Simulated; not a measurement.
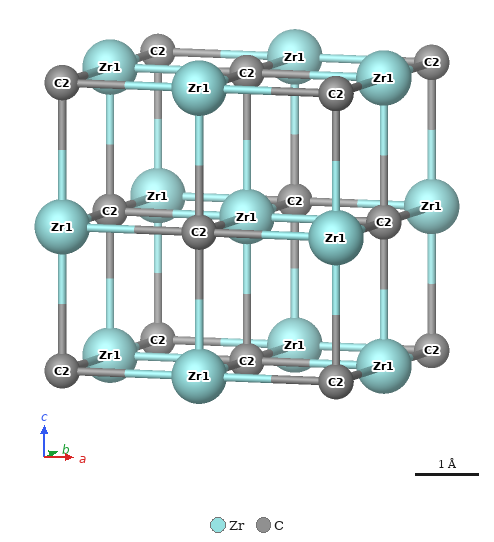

The input geometry of run 1 (ball-and-stick view of the cell 4 times as large as that of the calculation, set on its symmetry axes, seen slightly off an axis; atoms are numbered from 1 in the order of the input). Near neighbours in the crystal (not all of them lie inside the picture): Zr has 6 C at 2.30 Å; C has 6 Zr at 2.30 Å.

# ZrC: a changed input and its effect

System: ZrC (Fm-3m, 2 atoms in the cell).
Method of run 1: DFT, PBE, all-electron LAPW, scalar-relativistic, no spin polarisation.

The structure derives from an entry of the Crystallography Open Database. Its volume is 0.94 times that of the source entry. Text and figures count atoms from 1; the logs count them from 0 in places.

**The input, run 1**
```yaml
crystal:
  lattice:
    - [0.0, 2.3022330686, 2.3022330686]
    - [2.3022330686, 0.0, 2.3022330686]
    - [2.3022330686, 2.3022330686, 0.0]
  atoms:
    - { symbol: Zr, position: [0.5, 0.5, 0.5] }
    - { symbol: C, position: [0.0, 0.0, 0.0] }
kpoints:
  mp_grid: { grid: [15, 15, 15] }
  band_path:
    path:
      - [0.0, 0.0, 0.0]
      - [0.5, 0.0, 0.5]
      - [0.625, 0.25, 0.625]
      - [0.375, 0.375, 0.75]
      - [0.0, 0.0, 0.0]
      - [0.5, 0.5, 0.5]
      - [0.5, 0.25, 0.75]
      - [0.5, 0.0, 0.5]
    npoints: 5
scf:
  occupations: { method: fermi_dirac, width: 0.05 }
hamiltonian:
  xc: pbe
  pseudopotentials: { kind: all_electron, lapw: { basis_error: 0.00025 } }
output:
  forces: true
  stress: true
  eigenvalues: true
```

Launched with:
```bash
dft run input.yaml --threads 1 --pin off --max-ram 3072MiB --backend cpu --events-out ev --progress --plain --runs-dir out
```

Hardware: 1 thread of Intel Xeon (Sapphire Rapids), 64 GiB of memory available, shared host.

**Output, shortened to warnings, some set-up lines, iterations and results (run 1)**
```
Basis set: ecut = 310.3578969917746 eV, 307 PW (Γ), exchange–correlation at level 2
Symmetry: 48 space group operations
k-points: 120 of 3375
Initial density: superposition of atomic densities (chi_scale 0.1, normalization cell, long waves kept (reshape's long-wave potential 0.00 eV rms))
[...]
SCF iter   1: F=—  HF=-98967.474090 eV  |F-HF|=—  |Δ(HF+E_count)|=         —  Δρ=1.27e-1  dr2=5.42e0  ethr=1.51e-2  ⟨swp⟩=2.0  Hψ=17736  notcnv=0
SCF iter   2: F=—  HF=-98965.596944 eV  |F-HF|=—  |Δ(HF+E_count)|=    1.88e0  Δρ=2.11e-2  dr2=9.79e-2  ethr=2.73e-4  ⟨swp⟩=2.0  Hψ=13314  notcnv=0
SCF iter   3: F=—  HF=-98965.616594 eV  |F-HF|=—  |Δ(HF+E_count)|=         —  Δρ=2.58e-2  dr2=2.34e-1  ethr=2.72e-4  ⟨swp⟩=2.0  Hψ=8616  notcnv=0
SCF iter   4: F=—  HF=-98965.610524 eV  |F-HF|=—  |Δ(HF+E_count)|=   6.07e-3  Δρ=3.20e-3  dr2=1.35e-3  ethr=2.72e-4  ⟨swp⟩=2.0  Hψ=8205  notcnv=0
SCF iter   5: F=—  HF=-98965.608976 eV  |F-HF|=—  |Δ(HF+E_count)|=   1.55e-3  Δρ=1.51e-3  dr2=2.84e-4  ethr=3.74e-6  ⟨swp⟩=2.2  Hψ=8172  notcnv=0
SCF iter   6: F=—  HF=-98965.608956 eV  |F-HF|=—  |Δ(HF+E_count)|=   2.04e-5  Δρ=4.71e-4  dr2=6.59e-5  ethr=7.89e-7  ⟨swp⟩=2.2  Hψ=8179  notcnv=0
SCF iter   7: F=—  HF=-98965.608945 eV  |F-HF|=—  |Δ(HF+E_count)|=   1.05e-5  Δρ=2.07e-4  dr2=1.28e-5  ethr=1.83e-7  ⟨swp⟩=2.0  Hψ=8142  notcnv=0
SCF iter   8: F=—  HF=-98965.608944 eV  |F-HF|=—  |Δ(HF+E_count)|=   1.33e-6  Δρ=6.01e-5  dr2=1.17e-6  ethr=3.57e-8  ⟨swp⟩=2.0  Hψ=8142  notcnv=0
SCF iter   9: F=—  HF=-98965.608944 eV  |F-HF|=—  |Δ(HF+E_count)|=   3.20e-7  Δρ=2.31e-5  dr2=1.60e-7  ethr=3.25e-9  ⟨swp⟩=2.0  Hψ=8158  notcnv=0
SCF iter  10: F=-98965.608944 eV  HF=-98965.608944 eV  |F-HF|=1.31e-9  |Δ(HF+E_count)|=   4.22e-8  Δρ=3.70e-6  dr2=3.41e-9  ethr=4.45e-10  ⟨swp⟩=2.0  Hψ=8157  notcnv=0
SCF 1 converged in 10 iterations: F = -98965.608944 eV  dr2 = 3.41e-9
NSCF: frozen V_eff on 36 k-points
SCF converged after 10 iterations
Free energy (F): -98965.608944 eV
Harris-Foulkes:  -98965.608944 eV  (|F-HF|=1.31e-9)
Internal energy: -98965.606658 eV  (E = F + TS)
E sigma→0 (E₀):  -98965.607801 eV
Entropy (-TS):   -0.002286 eV (-1.143 meV/atom)
Fermi energy:    17.692290 eV
--- Per-component energies (eV) ---
  E_band       = -4511.151901
  E_kinetic    = 102191.945415
  E_xc         = -3260.218321
  E_electrostatic = -197897.333751  (all electrons and nuclei)
  E_smearing   = -0.002286  (= −TS)
  E_closure    = 0.000000  (closes the sum)
  E_atoms      = -98947.444364  (free atoms, spherical and without spin; not in F)
  Σ components = -98965.608944   (vs F -98965.608944, Δ=0.00e0)
  Basis errors (estimates in eV, not in F): energy 9.4e-5 per atom: plane waves 8.3e-5 (4.6e-5 summed), levels above the bands 9.6e-30, relativity 1.5e-8, radial functions 1.1e-5, core shells 1.7e-13; eigenvalues (radial functions only) 5.6e-7; not estimated: angular momenta, meshes, grids; target …
--- Forces (eV/Å), atoms counted from 1 ---
  atom   1  Zr     0.00000000     0.00000000     0.00000000
  atom   2  C     -0.00000000     0.00000000     0.00000000
  max |Σ_I F_I| component: 8.22e-31 eV/Å
--- Stress (GPa, compression-positive) ---
       17.144830      -0.000000      -0.000000
       -0.000000      17.144830       0.000000
       -0.000000       0.000000      17.144830
  P = ⅓ Tr σ = 17.1448 GPa (171.448 kbar)
```

For run 2 the input was changed thus:
```diff
-    - [0.0, 2.3022330686, 2.3022330686]
-    - [2.3022330686, 0.0, 2.3022330686]
-    - [2.3022330686, 2.3022330686, 0.0]
+    - [0.0, 2.358018064, 2.358018064]
+    - [2.358018064, 0.0, 2.358018064]
+    - [2.358018064, 2.358018064, 0.0]
```

Predict how the results change.

With the same functional and potentials, run 2 lies 42.8 meV per atom lower. The pressure goes from 17.14 to −0.98 GPa. The volume per atom goes from 12.20 to 13.11 Å³. The cell is scaled evenly with the atoms at fixed fractional positions, so −ΔP/Δ ln V estimates the bulk modulus midway between the two volumes: about 250 GPa. The number of SCF iterations is the same.

**Output, shortened to warnings, some set-up lines, iterations and results (run 2)**
```
Basis set: ecut = 296.86992628865556 eV, 307 PW (Γ), exchange–correlation at level 2
Symmetry: 48 space group operations
k-points: 120 of 3375
Initial density: superposition of atomic densities (chi_scale 0.1, normalization cell, long waves kept (reshape's long-wave potential 0.00 eV rms))
[...]
SCF iter   1: F=—  HF=-98967.566715 eV  |F-HF|=—  |Δ(HF+E_count)|=         —  Δρ=1.21e-1  dr2=5.54e0  ethr=1.54e-2  ⟨swp⟩=2.0  Hψ=17206  notcnv=0
SCF iter   2: F=—  HF=-98965.693723 eV  |F-HF|=—  |Δ(HF+E_count)|=    1.87e0  Δρ=1.89e-2  dr2=6.39e-2  ethr=1.78e-4  ⟨swp⟩=2.0  Hψ=13316  notcnv=0
SCF iter   3: F=—  HF=-98965.703113 eV  |F-HF|=—  |Δ(HF+E_count)|=         —  Δρ=2.54e-2  dr2=2.56e-1  ethr=1.78e-4  ⟨swp⟩=3.0  Hψ=8902  notcnv=0
SCF iter   4: F=—  HF=-98965.697011 eV  |F-HF|=—  |Δ(HF+E_count)|=   6.10e-3  Δρ=3.30e-3  dr2=9.89e-4  ethr=1.78e-4  ⟨swp⟩=2.0  Hψ=8599  notcnv=0
SCF iter   5: F=—  HF=-98965.694766 eV  |F-HF|=—  |Δ(HF+E_count)|=   2.24e-3  Δρ=1.60e-3  dr2=3.75e-4  ethr=2.75e-6  ⟨swp⟩=3.0  Hψ=8385  notcnv=0
SCF iter   6: F=—  HF=-98965.694619 eV  |F-HF|=—  |Δ(HF+E_count)|=   1.47e-4  Δρ=5.34e-4  dr2=1.06e-4  ethr=1.04e-6  ⟨swp⟩=2.6  Hψ=8308  notcnv=0
SCF iter   7: F=—  HF=-98965.694593 eV  |F-HF|=—  |Δ(HF+E_count)|=   2.60e-5  Δρ=2.19e-4  dr2=1.59e-5  ethr=2.94e-7  ⟨swp⟩=2.0  Hψ=8175  notcnv=0
SCF iter   8: F=—  HF=-98965.694592 eV  |F-HF|=—  |Δ(HF+E_count)|=   1.36e-6  Δρ=7.59e-5  dr2=2.21e-6  ethr=4.43e-8  ⟨swp⟩=2.0  Hψ=8175  notcnv=0
SCF iter   9: F=—  HF=-98965.694591 eV  |F-HF|=—  |Δ(HF+E_count)|=   6.74e-7  Δρ=2.41e-5  dr2=1.92e-7  ethr=6.15e-9  ⟨swp⟩=2.0  Hψ=8175  notcnv=0
SCF iter  10: F=-98965.694591 eV  HF=-98965.694591 eV  |F-HF|=3.06e-10  |Δ(HF+E_count)|=   4.39e-8  Δρ=3.27e-6  dr2=2.74e-9  ethr=5.33e-10  ⟨swp⟩=2.0  Hψ=8175  notcnv=0
SCF 1 converged in 10 iterations: F = -98965.694591 eV  dr2 = 2.74e-9
NSCF: frozen V_eff on 36 k-points
SCF converged after 10 iterations
Free energy (F): -98965.694591 eV
Harris-Foulkes:  -98965.694591 eV  (|F-HF|=3.06e-10)
Internal energy: -98965.691991 eV  (E = F + TS)
E sigma→0 (E₀):  -98965.693291 eV
Entropy (-TS):   -0.002600 eV (-1.300 meV/atom)
Fermi energy:    16.324176 eV
--- Per-component energies (eV) ---
  E_band       = -4569.487345
  E_kinetic    = 102183.841270
  E_xc         = -3258.358318
  E_electrostatic = -197891.174943  (all electrons and nuclei)
  E_smearing   = -0.002600  (= −TS)
  E_closure    = 0.000000  (closes the sum)
  E_atoms      = -98947.444364  (free atoms, spherical and without spin; not in F)
  Σ components = -98965.694591   (vs F -98965.694591, Δ=0.00e0)
  Basis errors (estimates in eV, not in F): energy 9.1e-5 per atom: plane waves 7.9e-5 (4.4e-5 summed), levels above the bands 4.7e-28, relativity 2.1e-8, radial functions 1.2e-5, core shells 7.3e-14; eigenvalues (radial functions only) 7.6e-7; not estimated: angular momenta, meshes, grids; target …
--- Forces (eV/Å), atoms counted from 1 ---
  atom   1  Zr    -0.00000000    -0.00000000    -0.00000000
  atom   2  C     -0.00000000     0.00000000     0.00000000
  max |Σ_I F_I| component: 1.08e-30 eV/Å
--- Stress (GPa, compression-positive) ---
       -0.979589       0.000000       0.000000
        0.000000      -0.979589       0.000000
        0.000000       0.000000      -0.979589
  P = ⅓ Tr σ = -0.9796 GPa (-9.796 kbar)
```

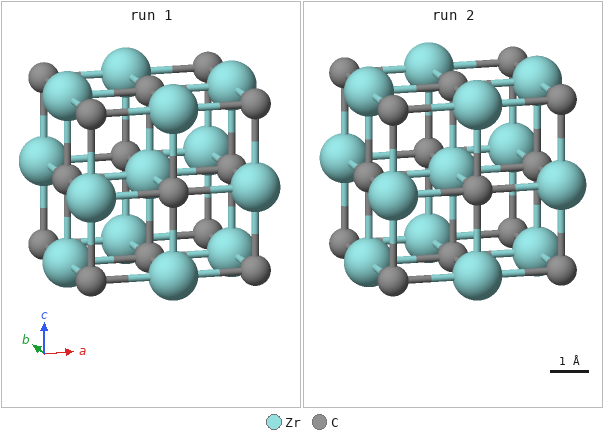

The two input geometries at one scale (ball-and-stick view of the cell 4 times as large as that of the calculation, set on its symmetry axes, seen slightly off an axis). The atoms keep their places relative to the cell (all moves are under 0.005 Å). The volume changes by +7.4 %, with a = b = c 4.604 → 4.716 Å (+2.4 %). Among the contacts that change: C–Zr 2.302 → 2.358 Å.

**The two runs side by side**

| quantity | run 1 | run 2 |
| --- | --- | --- |
| outcome | converged | converged |
| free energy per atom (eV) | −49482.8045 | −49482.8473 |
| energy per atom, smearing taken to zero (eV) | −49482.8039 | −49482.8466 |
| pressure (GPa) | 17.14 | −0.98 |
| volume per atom (Å³) | 12.20 | 13.11 |
| largest force (eV/Å) | 0.000 | 0.000 |
| SCF iterations | 10 | 10 |
| irreducible k-points | 120 | 120 |
| plane waves at Γ | 307 | 307 |
| wall time (shared host) | 22 s | 18 s |

For run 1: The cell is under a pressure of 17.1 GPa at this level, so it is not at its volume of zero pressure.
